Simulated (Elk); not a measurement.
# LiH: 7 runs along one coordinate

System: LiH (Fm-3m, 2 atoms in the cell).
Method: Kohn-Sham DFT of a periodic cell, PBEsol, APW+lo converged, no spin polarisation (Elk 11.2.3 (patched build)).

The 7 runs differ only in the geometry, by an even scaling of the cell at fixed fractional positions. The structure derives from an entry of the Crystallography Open Database.

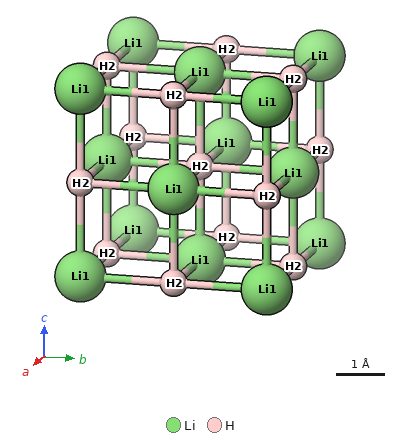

Figure 1. The structure of run 4 (ball-and-stick view of the cell 4 times as large as that of the calculation, set on its symmetry axes, seen slightly off an axis; atoms are numbered from 1 in the order of the input). An atom can appear more than once, as a periodic image.

**The input (elk.in) of run 4**
```
tasks
  0

xctype
  22

rgkmax
  10.0

gmaxvr
  20.0

lmaxapw
  10

lmaxo
  8

nrmtscf
  1.5

nxlo
  2

lorbcnd
  .true.

nempty
  8

epspot
  1e-06

epsengy
  1e-05

maxscl
  120

stype
  3

swidth
  0.001837466

tforce
  .true.

sppath
  './'

avec
  0.00000000000 3.84889968433 3.84889968433
  3.84889968433 0.00000000000 3.84889968433
  3.84889968433 3.84889968433 0.00000000000

atoms
  2
  'Li.in'
  1
  0.0000000000 0.0000000000 0.0000000000   0.000 0.000 0.000
  'H.in'
  1
  0.5000000000 0.5000000000 0.5000000000   0.000 0.000 0.000

ngridk
  11 11 11
```

**Species file Li.in of run 4**
```
 'Li'                                       : spsymb
 'lithium'                                  : spname
  -3.00000                                  : spzn
   12652.66898                              : spmass
  0.115470E-05    1.8000    55.0825    300    : rminsp, rmt, rmaxsp, nrmt
   2                                        : nstsp
   1   0   1   2.00000  F                   : nsp, lsp, ksp, occsp, spcore
   2   0   1   1.00000  F
   1                                        : apword
    0.1500   0  F                           : apwe0, apwdm, apwve
   0                                        : nlx
   3                                        : nlorb
   0   2                                    : lorbl, lorbord
    0.1500   0  F                           : lorbe0, lorbdm, lorbve
    0.1500   1  F
   1   2                                    : lorbl, lorbord
    0.1500   0  F                           : lorbe0, lorbdm, lorbve
    0.1500   1  F
   0   2                                    : lorbl, lorbord
    0.1500   0  F                           : lorbe0, lorbdm, lorbve
   -1.8784   0  T
```

**Species file H.in of run 4**
```
 'H'                                        : spsymb
 'hydrogen'                                 : spname
  -1.00000                                  : spzn
   1837.362221                              : spmass
  0.200000E-05    1.4000    39.2132    200    : rminsp, rmt, rmaxsp, nrmt
   1                                        : nstsp
   1   0   1   1.00000  F                   : nsp, lsp, ksp, occsp, spcore
   1                                        : apword
    0.1500   0  F                           : apwe0, apwdm, apwve
   0                                        : nlx
   2                                        : nlorb
   0   2                                    : lorbl, lorbord
    0.1500   0  F                           : lorbe0, lorbdm, lorbve
    0.1500   1  F
   1   2                                    : lorbl, lorbord
    0.1500   0  F                           : lorbe0, lorbdm, lorbve
    0.1500   1  F
```

Command:
```bash
OMP_NUM_THREADS=2 elk
```

Lattice vectors (Å) and fractional positions of run 4:
```
   0.000000    2.036750    2.036750
   2.036750    0.000000    2.036750
   2.036750    2.036750    0.000000
Li  0.000000  0.000000  0.000000
H   0.500000  0.500000  0.500000
```

Run 6 differs from it as follows:
```diff
-  0.00000000000 3.84889968433 3.84889968433
-  3.84889968433 0.00000000000 3.84889968433
-  3.84889968433 3.84889968433 0.00000000000
+  0.00000000000 3.89954890948 3.89954890948
+  3.89954890948 0.00000000000 3.89954890948
+  3.89954890948 3.89954890948 0.00000000000
```

**Results, with one run withheld**

| run | volume per atom (Å³) | free energy per atom, from the lowest run given (meV) | gap on the mesh (eV) |
| --- | --- | --- | --- |
| 1 | 7.942 | 0.00 | 2.94 |
| 2 | 8.111 | 0.73 | 2.95 |
| 3 | 8.280 | 2.20 | 2.96 |
| 4 | 8.449 | 4.33 | 2.97 |
| 5 | 8.618 | 7.08 | 2.98 |
| 6 | 8.787 | ? | ? |
| 7 | 8.956 | 14.21 | 3.00 |

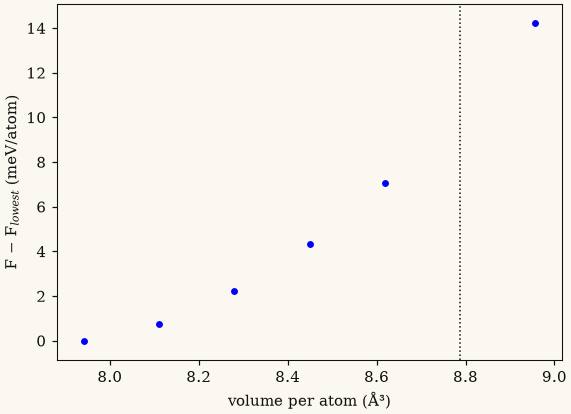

Figure 2. Free energy per atom of the runs given; the dotted line marks run 6.

What should run 6 give?

A cubic polynomial in V^(−2/3) (the Birch–Murnaghan form), fitted to the 6 runs given, misses them by under 0.01 meV per atom. With x = V^(−2/3) − 0.24235 Å⁻², it reads F = 3.406 − 676.06 x + 33388 x² − 53228 x³ (meV per atom). At run 6 it gives 10.39 meV per atom, and the run itself gives 10.39. The fit has no minimum inside this range. The gap on the mesh goes, without turning, from 2.94 eV in run 1 to 3.00 eV in run 7; run 6 has 2.99 eV. These are gaps of this functional on this mesh, which can miss the band edges; they aren't the measured gap.

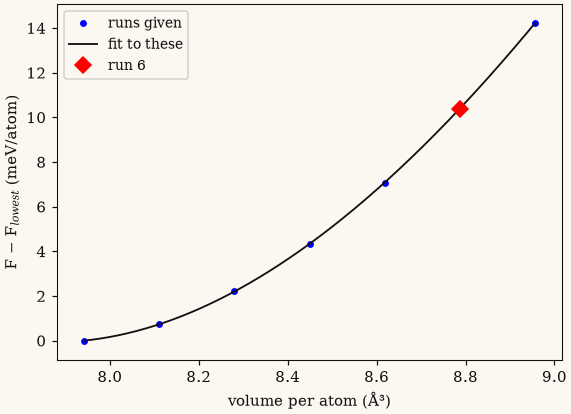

Figure 3. The fit and the withheld run.

**End of the output (run 6)**
```
[...]

Charges :
 core                        :    0.000000000
 valence                     :    4.000000000
 interstitial                :    1.099558938
 muffin-tins (core leakage)
  species : 1 (Li)
   atom 1                    :    2.143866990     (   0.000000000    )
  species : 2 (H)
   atom 1                    :   0.7565740726     (   0.000000000    )
 total in muffin-tins        :    2.900441062
 total calculated charge     :    3.999998308
 total charge                :    4.000000000
 error                       :   0.1691808970E-05

┌──────────────────────────────┐
│ Self-consistent loop stopped │
└──────────────────────────────┘

Wrote STATE.OUT

Warning : forces can be off the total's slope at a low rgkmax or by a GGA

Forces :
 species :    1 (Li)
  atom :    1
   Hellmann-Feynman          :     0.00000000   -0.00000000   -0.00000000
   IBS                       :    -0.00000000    0.00000000    0.00000000
   total force               :    -0.00000000    0.00000000   -0.00000000
   total magnitude           :     0.00000000
 species :    2 (H)
  atom :    1
   Hellmann-Feynman          :    -0.00000000    0.00000000   -0.00000000
   IBS                       :     0.00000000   -0.00000000    0.00000000
   total force               :     0.00000000   -0.00000000    0.00000000
   total magnitude           :     0.00000000
```

The program warns: forces can be off the total's slope: 2 to 8 per cent in diamond at rgkmax 7 and under, 4e-4 Ha/bohr in iron by PBE: check them with a larger rgkmax.

Timing: 7 timed runs behind this (PBEsol equation of state; inputs of 2 atoms) took 79 s to 1.7 min of wall time each (median 92 s), on 2 threads of Arm Neoverse V1. The hosts were shared, so the times are rough.
